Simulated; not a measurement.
Al₂₇H: nudged elastic band (part 1 of 3)

- system: Al₂₇H (defect cell, 28 atoms in the cell)
- method: DFT PBE, scalar-relativistic, plane waves, PAW, no spin polarisation

The structure derives from an entry of the Crystallography Open Database.

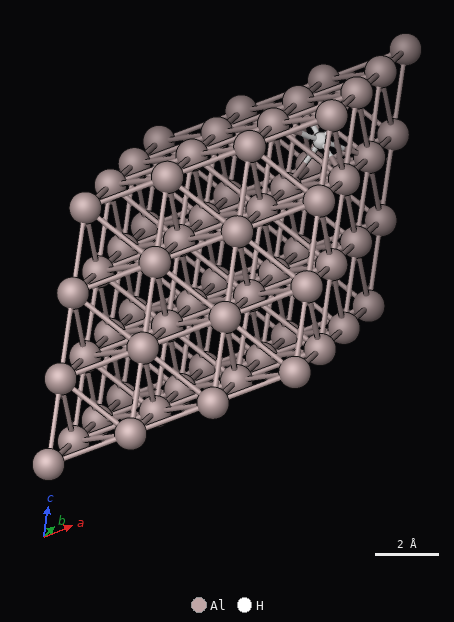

**Figure 1.** The starting structure (ball-and-stick view of the cell of the calculation, seen slightly off an axis). An atom can appear more than once, as a periodic image. Near neighbours in the periodic cell (some may lie outside the picture): Al has 12 Al at 2.84 to 2.88 Å; Al has 12 Al at 2.84 to 2.90 Å and 1 H at 2.05 Å; H has 6 Al at 2.05 Å.

Input
```yaml
crystal:
  lattice:
    - [0.0, 6.062185216, -6.062185216]
    - [6.062185216, 6.062185216, 0.0]
    - [6.062185216, 0.0, -6.062185216]
  atoms:
    - { symbol: Al, position: [0.6672020537, -0.0016590618, 0.6672326949] }
    - { symbol: Al, position: [0.6672045508, 0.3338726377, 0.6672276469] }
    - { symbol: Al, position: [0.6640967444, 0.6692501263, 0.664075808] }
    - { symbol: Al, position: [0.3333231804, 0.9999904825, 0.6675257324] }
    - { symbol: Al, position: [0.3316709571, 0.3338707093, 0.6672335025] }
    - { symbol: Al, position: [0.3333228755, 0.6658141618, 0.6675252205] }
    - { symbol: Al, position: [-0.0008536232, -9.7233e-06, 0.6675253948] }
    - { symbol: Al, position: [0.0025825596, 0.3307649516, 0.6640769734] }
    - { symbol: Al, position: [0.0025437803, 0.6692093926, 0.6641109335] }
    - { symbol: Al, position: [0.6675030187, 1.0000278197, 0.3333135633] }
    - { symbol: Al, position: [0.6672247447, 0.3338923818, 0.3316453334] }
    - { symbol: Al, position: [0.6675006436, 0.665811148, 0.3333365062] }
    - { symbol: Al, position: [0.3333333333, 0.0, 0.3333302785] }
    - { symbol: Al, position: [0.3333606336, 0.3341701914, 0.3333129909] }
    - { symbol: Al, position: [0.3333395534, 0.6658164467, 0.3333333333] }
    - { symbol: Al, position: [-0.0008512322, 5.6967e-06, 0.3333347964] }
    - { symbol: Al, position: [-0.0008559259, 0.3341678604, 0.3333373944] }
    - { symbol: Al, position: [-0.0005743193, 0.6660932077, 0.3350371888] }
    - { symbol: Al, position: [0.6675148425, 1.00165e-05, -0.0008407408] }
    - { symbol: Al, position: [0.6641752074, 0.3308414017, 0.0024844271] }
    - { symbol: Al, position: [0.6641123755, 0.6692301105, 0.0025487004] }
    - { symbol: Al, position: [0.3333226375, -1.19824e-05, -0.0008344251] }
    - { symbol: Al, position: [0.3333434945, 0.3341819902, -0.0008401293] }
    - { symbol: Al, position: [0.3349863001, 0.6661030654, -0.0005358319] }
    - { symbol: Al, position: [-0.0005634145, 0.0016507446, -0.0005345865] }
    - { symbol: Al, position: [0.0025667455, 0.3307756456, 0.0025518261] }
    - { symbol: Al, position: [-0.0005605481, 0.6661066918, -0.0005225383] }
    - { symbol: H, position: [0.8334408709, 0.5001080828, 0.8332748204] }
basis:
  ecutwfc: 420
  xc_grid: 2
kpoints:
  mp_grid: { grid: [3, 3, 3], shift: [0.0, 0.0, 0.0] }
hamiltonian:
  xc: pbe
scf:
  occupations: { method: gaussian, width: 0.1 }
output:
  forces: true
neb:
  images: 5
  f_tol: 0.05
  max_iterations: 70
  order_check: false
  final_atoms:
    - { symbol: Al, position: [0.6641358936, 0.0025437803, 0.6692093926] }
    - { symbol: Al, position: [0.6675106666, 0.3333395534, 0.6658164467] }
    - { symbol: Al, position: [0.6641088137, 0.6641123755, 0.6692301105] }
    - { symbol: Al, position: [0.3349763946, 0.9994394519, 0.6661066918] }
    - { symbol: Al, position: [0.3333377421, 0.3333228755, 0.6658141618] }
    - { symbol: Al, position: [0.3333517022, 0.6675006436, 0.665811148] }
    - { symbol: Al, position: [-0.0005560771, -0.0005743193, 0.6660932077] }
    - { symbol: Al, position: [-0.0005535335, 0.3349863001, 0.6661030654] }
    - { symbol: Al, position: [0.0025773213, 0.6640967444, 0.6692501263] }
    - { symbol: Al, position: [0.6641057828, 1.0025667455, 0.3307756456] }
    - { symbol: Al, position: [0.6672248311, 0.3316709571, 0.3338707093] }
    - { symbol: Al, position: [0.6672375402, 0.6672247447, 0.3338923818] }
    - { symbol: Al, position: [0.3333506712, -0.0008559259, 0.3341678604] }
    - { symbol: Al, position: [0.3333146445, 0.3333434945, 0.3341819902] }
    - { symbol: Al, position: [0.3316951646, 0.6672045508, 0.3338726377] }
    - { symbol: Al, position: [0.0025755153, 0.0025825596, 0.3307649516] }
    - { symbol: Al, position: [-0.0008438159, 0.3333606336, 0.3341701914] }
    - { symbol: Al, position: [0.0024989637, 0.6641752074, 0.3308414017] }
    - { symbol: Al, position: [0.667510739, -0.0008512322, 5.6967e-06] }
    - { symbol: Al, position: [0.6675237699, 0.3333226375, -1.19824e-05] }
    - { symbol: Al, position: [0.6672243132, 0.6672020537, -0.0016590618] }
    - { symbol: Al, position: [0.3333379518, -0.0008536232, -9.7233e-06] }
    - { symbol: Al, position: [0.3333363882, 0.3333333333, 0.0] }
    - { symbol: Al, position: [0.3333158818, 0.6675148425, 1.00165e-05] }
    - { symbol: Al, position: [-0.0005527437, -0.0005634145, 0.0016507446] }
    - { symbol: Al, position: [-0.0008393953, 0.3333231804, -9.5175e-06] }
    - { symbol: Al, position: [-0.0008444017, 0.6675030187, 2.78197e-05] }
    - { symbol: H, position: [0.8331762258, 0.8334408709, 0.5001080828] }
```

Launch command:
```bash
dft run input.yaml --threads 4 --pin off --max-ram 10240MiB --backend cpu --events-out ev --progress --plain --runs-dir out
```

The program's output
```
Warning: neb: disabling space-group detection — the band's intermediate images generally break the endpoint symmetry, so no spatial operation reduces the k-mesh or symmetrises the density, except that a semilocal band can use its path's symmetry ahead of convergence; time reversal is kept, so that k and −k are solved as one point where they differ and the mesh holds both, and exact exchange and, on two spinor components, a DFT+U term hold to it where the run has them: on two components no moment then forms, and a state that bears one, which a typed moment (crystal.atoms[].spin; refused beside efield: under a hybrid functional) reaches, can lie lower, under hf by electronvolts; crystal.symmetry.detect: false (a key that needs symmetry detection or time reversal refuses this as the deck is read) with time_reversal: false beside it drops time reversal too
Engine: dft, x86_64-unknown-linux-gnu
Pseudopotentials: kind: paw
Pseudopotential: Al, paw, valence charge 3, recommended cutoff 420 eV (normal), Al.paw
Pseudopotential: H, paw, valence charge 1, recommended cutoff 420 eV (normal), H.paw
Functional definition: PBE
  parameter kappa = 0.804
  parameter beta = 0.06672455060314922
  exchange = pbe_x(kappa = kappa, mu = beta*pi^2/3)
  correlation = pbe_c(beta = beta)
parallel-image band execution: 2 concurrent image workers
NEB image 0
Crystal: 28 atoms, lattice volume = 445.572 Å³
Basis set: ecut = 420 eV, 8657 PW (Γ), exchange–correlation on 120×120×120 points (8 copies of the dense FFT grid, shifted against one another)
Bands: 69, of which v1, the nominal top of the filled ones, is band 41 counted from 1 (40 counted from 0)
Symmetry: 1 space group operations
k-points: 14 of 27 (time reversal used)
Non-local potential: Al, projectors of the file, l = 0: 2, l = 1: 2, l = 2: 1
Non-local potential: H, projectors of the file, l = 0: 2, l = 1: 1
PAW form: soft (Blöchl's): semilocal exchange-correlation on the pseudo side does not see the compensation charge
PAW one-centre angular grid: Al, 110 points (default); XC on 64 Gauss nodes
PAW one-centre angular grid: H, 110 points (default); XC on 64 Gauss nodes
Initial density: superposition of atomic densities (neutral atoms: chi_scale 0, normalization atom), corrected by the library's trained network
Initial wavefunctions: pseudopotential atomic-orbital guess
Functional: x = pbe(κ = 0.804, μ = 0.2195149727645171), c = pbe(β = 0.06672455060314922)
SCF iter   1: F=—  HF=-14526.947975 eV  |F-HF|=—  |Δ(HF+E_count)|=         —  Δρ=1.61e-3  dr2=5.34e-2  ethr=1.77e-3  ⟨swp⟩=6.5  Hψ=4365  notcnv=0  defer=23
preconditioner: auto → Kerker (q_TF=auto, 2.058 Å⁻¹)  [metal: Δε(μ)=0.026 eV  Ē_g=6.848 eV  σ=0.100 eV  W_gap=0.14  n_scr=58 (ndim 8)  ℏωp=15.9 eV  f_vac=0.000  D(μ)=16.43/eV (n_scr^D=136)]
SCF iter   2: F=—  HF=-14526.943821 eV  |F-HF|=—  |Δ(HF+E_count)|=   4.15e-3  Δρ=8.66e-4  dr2=1.31e-2  ethr=6.52e-5  ⟨swp⟩=1.0  Hψ=1120  notcnv=0  defer=27
SCF iter   3: F=—  HF=-14526.942115 eV  |F-HF|=—  |Δ(HF+E_count)|=   1.71e-3  Δρ=1.33e-4  dr2=1.05e-4  ethr=1.60e-5  ⟨swp⟩=2.0  Hψ=970  notcnv=0  defer=27
SCF iter   4: F=—  HF=-14526.942100 eV  |F-HF|=—  |Δ(HF+E_count)|=   1.47e-5  Δρ=2.01e-5  dr2=2.75e-6  ethr=1.28e-7  ⟨swp⟩=2.0  Hψ=1119  notcnv=0  defer=27
SCF iter   5: F=—  HF=-14526.942723 eV  |F-HF|=—  |Δ(HF+E_count)|=   6.23e-4  Δρ=3.96e-6  dr2=1.17e-7  ethr=3.35e-9  ⟨swp⟩=2.0  Hψ=1248  notcnv=0  defer=27
SCF iter   6: F=-14526.942723 eV  HF=-14526.942723 eV  |F-HF|=6.82e-10  |Δ(HF+E_count)|=   1.59e-8  Δρ=5.70e-7  dr2=1.73e-9  ethr=1.22e-10  ⟨swp⟩=3.4  Hψ=2213  notcnv=0
SCF 1 converged in 6 iterations: F = -14526.942723 eV  dr2 = 1.73e-9
  greatest PAW one-centre occupation: 0.454 electrons in one spin orbital (limit 2), on the Al atom at site 12 (counted from 0), in its partial waves of l = 0
NSCF: frozen V_eff on 14 k-points
NEB image 6
SCF iter   1: F=—  HF=-14526.947989 eV  |F-HF|=—  |Δ(HF+E_count)|=         —  Δρ=1.61e-3  dr2=5.34e-2  ethr=1.77e-3  ⟨swp⟩=6.5  Hψ=4362  notcnv=0  defer=24
SCF iter   2: F=—  HF=-14526.943824 eV  |F-HF|=—  |Δ(HF+E_count)|=   4.16e-3  Δρ=8.66e-4  dr2=1.31e-2  ethr=6.51e-5  ⟨swp⟩=1.0  Hψ=1120  notcnv=0  defer=27
SCF iter   3: F=—  HF=-14526.942117 eV  |F-HF|=—  |Δ(HF+E_count)|=   1.71e-3  Δρ=1.33e-4  dr2=1.05e-4  ethr=1.60e-5  ⟨swp⟩=2.0  Hψ=970  notcnv=0  defer=27
SCF iter   4: F=—  HF=-14526.942100 eV  |F-HF|=—  |Δ(HF+E_count)|=   1.76e-5  Δρ=2.02e-5  dr2=2.90e-6  ethr=1.29e-7  ⟨swp⟩=2.0  Hψ=1119  notcnv=0  defer=27
SCF iter   5: F=—  HF=-14526.942723 eV  |F-HF|=—  |Δ(HF+E_count)|=   6.23e-4  Δρ=3.98e-6  dr2=1.19e-7  ethr=3.54e-9  ⟨swp⟩=2.1  Hψ=1259  notcnv=0  defer=27
SCF iter   6: F=-14526.942723 eV  HF=-14526.942723 eV  |F-HF|=6.57e-10  |Δ(HF+E_count)|=   1.64e-8  Δρ=5.70e-7  dr2=1.70e-9  ethr=1.22e-10  ⟨swp⟩=3.4  Hψ=2212  notcnv=0
SCF 2 converged in 6 iterations: F = -14526.942723 eV  dr2 = 1.70e-9
[... from here on the iterations of each SCF are left out, up to the last one ...]
NSCF: frozen V_eff on 14 k-points
NEB end point (image 0): max|allowed force component| = 2.997e-3 eV/Å (the criterion of neb.relax_end_points is 1.000e-2)
NEB end point (image 6): max|allowed force component| = 2.997e-3 eV/Å (the criterion of neb.relax_end_points is 1.000e-2)
NEB image 1
preconditioner: auto → Kerker (q_TF=auto, 2.058 Å⁻¹)  [metal: Δε(μ)=0.008 eV  Ē_g=6.855 eV  σ=0.100 eV  W_gap=0.04  n_scr=58 (ndim 8)  ℏωp=15.9 eV  f_vac=0.000  D(μ)=16.40/eV (n_scr^D=136)]
SCF 3 converged in 6 iterations: F = -14526.850629 eV  dr2 = 3.35e-9
NEB image 2
preconditioner: auto → Kerker (q_TF=auto, 2.058 Å⁻¹)  [metal: Δε(μ)=0.002 eV  Ē_g=6.870 eV  σ=0.100 eV  W_gap=0.01  n_scr=58 (ndim 8)  ℏωp=15.9 eV  f_vac=0.000  D(μ)=16.50/eV (n_scr^D=136)]
SCF 4 converged in 6 iterations: F = -14526.355876 eV  dr2 = 3.44e-9
NEB image 3
preconditioner: auto → Kerker (q_TF=auto, 2.058 Å⁻¹)  [metal: Δε(μ)=0.001 eV  Ē_g=6.876 eV  σ=0.100 eV  W_gap=0.00  n_scr=58 (ndim 8)  ℏωp=15.9 eV  f_vac=0.000  D(μ)=16.73/eV (n_scr^D=136)]
SCF 5 converged in 6 iterations: F = -14525.934956 eV  dr2 = 3.17e-9
NEB image 4
SCF 6 converged in 6 iterations: F = -14526.357027 eV  dr2 = 3.39e-9
NEB image 5
SCF 7 converged in 6 iterations: F = -14526.851104 eV  dr2 = 3.24e-9
NEB iter   1: max|band force component| = 2.477e0 eV/Å  barrier→ = 1.0078 eV  barrier← = 1.0078 eV  Δτ_max = 0.1029 Å  (42 SCF iters)
NEB image 1
Initial density: handed on by an earlier stage of this run
Initial wavefunctions: those handed on with the density
preconditioner: auto → Kerker (q_TF=auto, 2.058 Å⁻¹)  [metal: Δε(μ)=0.028 eV  Ē_g=6.846 eV  σ=0.100 eV  W_gap=0.16  n_scr=58 (ndim 8)  ℏωp=15.9 eV  f_vac=0.000  D(μ)=15.52/eV (n_scr^D=112)]
SCF 8 converged in 5 iterations: F = -14526.893741 eV  dr2 = 3.14e-8
NEB image 2
preconditioner: auto → Kerker (q_TF=auto, 2.058 Å⁻¹)  [metal: Δε(μ)=0.032 eV  Ē_g=6.850 eV  σ=0.100 eV  W_gap=0.18  n_scr=58 (ndim 8)  ℏωp=15.9 eV  f_vac=0.000  D(μ)=15.17/eV (n_scr^D=112)]
SCF 9 converged in 6 iterations: F = -14526.673340 eV  dr2 = 2.37e-9
NEB image 3
preconditioner: auto → Kerker (q_TF=auto, 2.058 Å⁻¹)  [metal: Δε(μ)=0.036 eV  Ē_g=6.853 eV  σ=0.100 eV  W_gap=0.20  n_scr=58 (ndim 8)  ℏωp=15.9 eV  f_vac=0.000  D(μ)=15.35/eV (n_scr^D=112)]
SCF 10 converged in 6 iterations: F = -14526.477498 eV  dr2 = 4.72e-9
NEB image 4
preconditioner: auto → Kerker (q_TF=auto, 2.058 Å⁻¹)  [metal: Δε(μ)=0.032 eV  Ē_g=6.850 eV  σ=0.100 eV  W_gap=0.18  n_scr=58 (ndim 8)  ℏωp=15.9 eV  f_vac=0.000  D(μ)=15.18/eV (n_scr^D=112)]
SCF 11 converged in 6 iterations: F = -14526.673842 eV  dr2 = 2.42e-9
NEB image 5
SCF 12 converged in 5 iterations: F = -14526.893929 eV  dr2 = 3.16e-8
NEB iter   2: max|band force component| = 1.064e0 eV/Å  barrier→ = 0.4652 eV  barrier← = 0.4652 eV  Δτ_max = 0.0902 Å  (28 SCF iters)
NEB image 1
preconditioner: auto → Kerker (q_TF=auto, 2.058 Å⁻¹)  [metal: Δε(μ)=0.029 eV  Ē_g=6.846 eV  σ=0.100 eV  W_gap=0.16  n_scr=58 (ndim 8)  ℏωp=15.9 eV  f_vac=0.000  D(μ)=15.63/eV (n_scr^D=112)]
SCF 13 converged in 5 iterations: F = -14526.899915 eV  dr2 = 1.75e-9
NEB image 2
preconditioner: auto → Kerker (q_TF=auto, 2.058 Å⁻¹)  [metal: Δε(μ)=0.024 eV  Ē_g=6.846 eV  σ=0.100 eV  W_gap=0.13  n_scr=58 (ndim 8)  ℏωp=15.9 eV  f_vac=0.000  D(μ)=15.26/eV (n_scr^D=112)]
SCF 14 converged in 5 iterations: F = -14526.761463 eV  dr2 = 2.66e-8
NEB image 3
preconditioner: auto → Kerker (q_TF=auto, 2.058 Å⁻¹)  [metal: Δε(μ)=0.007 eV  Ē_g=6.847 eV  σ=0.100 eV  W_gap=0.04  n_scr=58 (ndim 8)  ℏωp=15.9 eV  f_vac=0.000  D(μ)=15.52/eV (n_scr^D=112)]
SCF 15 converged in 6 iterations: F = -14526.653419 eV  dr2 = 1.63e-9
NEB image 4
preconditioner: auto → Kerker (q_TF=auto, 2.058 Å⁻¹)  [metal: Δε(μ)=0.024 eV  Ē_g=6.846 eV  σ=0.100 eV  W_gap=0.13  n_scr=58 (ndim 8)  ℏωp=15.9 eV  f_vac=0.000  D(μ)=15.25/eV (n_scr^D=112)]
SCF 16 converged in 5 iterations: F = -14526.761693 eV  dr2 = 2.65e-8
NEB image 5
SCF 17 converged in 5 iterations: F = -14526.900033 eV  dr2 = 1.74e-9
NEB iter   3: max|band force component| = 2.713e-1 eV/Å  barrier→ = 0.2893 eV  barrier← = 0.2893 eV  CI = image 3  Δτ_max = 0.0360 Å  (26 SCF iters)
NEB image 1
preconditioner: auto → Kerker (q_TF=auto, 2.058 Å⁻¹)  [metal: Δε(μ)=0.028 eV  Ē_g=6.846 eV  σ=0.100 eV  W_gap=0.16  n_scr=58 (ndim 8)  ℏωp=15.9 eV  f_vac=0.000  D(μ)=15.74/eV (n_scr^D=112)]
SCF 18 converged in 4 iterations: F = -14526.899812 eV  dr2 = 7.28e-9
NEB image 2
preconditioner: auto → Kerker (q_TF=auto, 2.058 Å⁻¹)  [metal: Δε(μ)=0.028 eV  Ē_g=6.846 eV  σ=0.100 eV  W_gap=0.16  n_scr=58 (ndim 8)  ℏωp=15.9 eV  f_vac=0.000  D(μ)=15.55/eV (n_scr^D=112)]
SCF 19 converged in 5 iterations: F = -14526.771210 eV  dr2 = 3.36e-9
NEB image 3
preconditioner: auto → Kerker (q_TF=auto, 2.058 Å⁻¹)  [metal: Δε(μ)=0.013 eV  Ē_g=6.845 eV  σ=0.100 eV  W_gap=0.07  n_scr=58 (ndim 8)  ℏωp=15.9 eV  f_vac=0.000  D(μ)=15.92/eV (n_scr^D=136)]
SCF 20 converged in 5 iterations: F = -14526.673504 eV  dr2 = 5.20e-9
NEB image 4
SCF 21 converged in 5 iterations: F = -14526.771283 eV  dr2 = 3.80e-9
  greatest PAW one-centre occupation: 0.451 electrons in one spin orbital (limit 2), on the Al atom at site 17 (counted from 0), in its partial waves of l = 0
NEB image 5
iter 1 solved again at ethr=3.02e-7 eV; its pass at ethr=3.10e-3 eV (dr2=2.48e-4 eV) is discarded
SCF iter   1: F=—  HF=-14526.899370 eV  |F-HF|=—  |Δ(HF+E_count)|=         —  Δρ=2.30e-4  dr2=2.82e-4  ethr=3.02e-7  ⟨swp⟩=2.6  Hψ=3996  notcnv=0
SCF iter   2: F=—  HF=-14526.899338 eV  |F-HF|=—  |Δ(HF+E_count)|=   3.19e-5  Δρ=1.37e-4  dr2=9.59e-5  ethr=3.02e-7  ⟨swp⟩=1.0  Hψ=966  notcnv=0
SCF iter   3: F=—  HF=-14526.899884 eV  |F-HF|=—  |Δ(HF+E_count)|=   5.46e-4  Δρ=1.18e-5  dr2=6.21e-7  ethr=1.17e-7  ⟨swp⟩=1.9  Hψ=1504  notcnv=0
SCF iter   4: F=-14526.899884 eV  HF=-14526.899884 eV  |F-HF|=3.28e-9  |Δ(HF+E_count)|=   1.05e-7  Δρ=1.18e-6  dr2=7.10e-9  ethr=1.22e-10  ⟨swp⟩=4.5  Hψ=2498  notcnv=0
SCF 22 converged in 4 iterations: F = -14526.899884 eV  dr2 = 7.10e-9
NEB image 1
NSCF: frozen V_eff on 14 k-points
NEB image 2
NSCF: frozen V_eff on 14 k-points
NEB image 4
NSCF: frozen V_eff on 14 k-points
NEB image 5
NSCF: frozen V_eff on 14 k-points
NEB image 3
NSCF: frozen V_eff on 14 k-points
the search or the solves at the SCF's close seem to have found levels that the self-consistency loop had missed (the run counts 2). By its estimate they hold under 1e-12 electrons; where the run keeps them, the occupations were computed again with them
NEB iter   4: max|band force component| = 3.159e-2 eV/Å  barrier→ = 0.2692 eV  barrier← = 0.2692 eV  CI = image 3  Δτ_max = 0.0000 Å  (23 SCF iters)
```

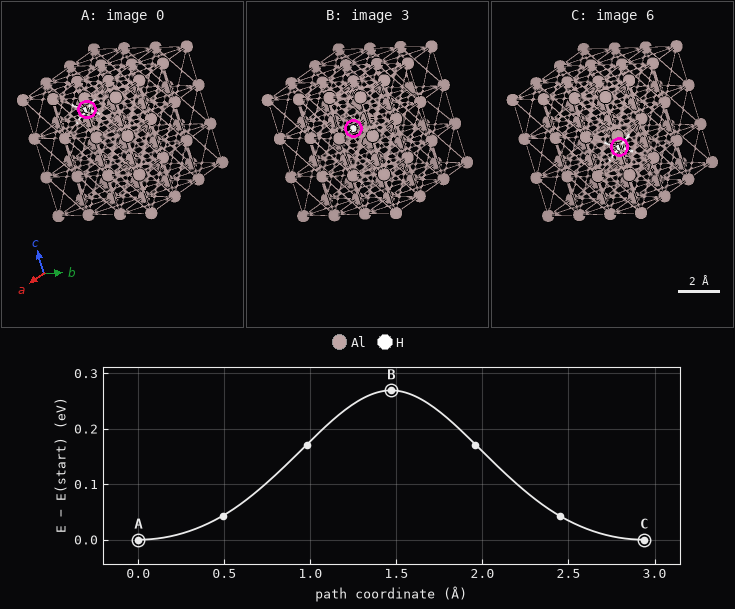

**Figure 2.** Images of the last band (counted from 0; ball-and-stick, reduced simulation cell, seen slightly off an axis), with the moving atom and its periodic copies ringed, above the energy along the path; the line is a cubic interpolation that uses the forces. The highest image is number 3, 0.269 eV above the start and 0.269 eV above the end (the climbing image); start and end have the same energy. The path is 2.94 Å long, and H28 moves most (2.86 Å). The band converged in 4 iterations.

```
SCF converged after 5 iterations
Free energy (F): -14526.673504 eV
Harris-Foulkes:  -14526.673504 eV  (|F-HF|=2.79e-9)
Internal energy: -14526.593793 eV  (E = F + TS)
E sigma→0 (E₀):  -14526.633649 eV
Entropy (-TS):   -0.079711 eV (-2.847 meV/atom)
Fermi energy:    7.932729 eV
--- Per-component energies (eV) ---
  E_band       = 287.809846
  E_kinetic    = 634.049386
  E_local      = 253.814294  (includes V_loc(G=0)·N_el)
  E_nonlocal   = 281.153140
  E_hartree    = 7.339313
  E_xc         = -1083.638891
  E_vxc        = -795.935513  (∫ρ·V_xc dr)
  E_paw        = -12619.163176  (= ΣΔE_a)
  E_vpaw       = -99.948827  (= ΣTr[D̂ρ^β])
  E_aug_tail   = -0.001305  (compensation charges beyond the density's cutoff)
  E_ewald      = -2000.146554
  E_smearing   = -0.079711  (= −TS)
  E_closure    = 0.000000  (closes the sum)
  Σ components = -14526.673504   (vs F -14526.673504, Δ=0.00e0)
--- Forces (eV/Å), atoms counted from 1 ---
  atom   1  Al    -0.00837066    -0.00711908    -0.00711602
  atom   2  Al     0.00234405     0.00300519    -0.00244415
  atom   3  Al    -0.00229137    -0.03097179     0.03097832
  atom   4  Al    -0.00235207     0.00248261    -0.00314031
  atom   5  Al     0.00235642    -0.00242253     0.00299830
  atom   6  Al     0.00001278    -0.00003806     0.00001977
  atom   7  Al    -0.00235867    -0.00312214     0.00247187
  atom   8  Al     0.00847144     0.00749646     0.00749570
  atom   9  Al    -0.00229480     0.03157373    -0.03159215
  atom  10  Al     0.00008684    -0.00566520     0.00194287
  atom  11  Al     0.00140520     0.00002372    -0.00002138
  atom  12  Al     0.00233871     0.00243735    -0.00300705
  atom  13  Al     0.00001740     0.00720245     0.00722991
  atom  14  Al     0.00569471     0.00167212    -0.00168702
  atom  15  Al     0.00232509    -0.00297445     0.00240544
  atom  16  Al     0.00007843     0.00193708    -0.00565151
  atom  17  Al     0.00570346    -0.00170479     0.00168489
  atom  18  Al     0.00847764    -0.00749251    -0.00749588
  atom  19  Al    -0.00606757     0.00167287    -0.00168253
  atom  20  Al     0.00006316    -0.00191182     0.00566380
  atom  21  Al    -0.00840520     0.00711312     0.00711722
  atom  22  Al    -0.00607423    -0.00169278     0.00168582
  atom  23  Al     0.00003104    -0.00723020    -0.00720400
  atom  24  Al    -0.00236384     0.00315180    -0.00250143
  atom  25  Al    -0.00151198     0.00003171    -0.00001512
  atom  26  Al     0.00007123     0.00564714    -0.00191468
  atom  27  Al    -0.00234150    -0.00248522     0.00313060
  atom  28  H      0.00495459    -0.00061678     0.00064849
  max |Σ_I F_I| component: 3.12e-7 eV/Å
--- Band table (eV; the first three rows and the last of 14) ---
```

Time and hardware: the PBE path search behind this (28 atoms in its input) needed 3.2 min of wall time on 4 threads of Intel Xeon Platinum 8259CL (Skylake/Cascade Lake), with a peak memory of 2.2 GiB. The host was shared, so the time is rough. The program was a development build.
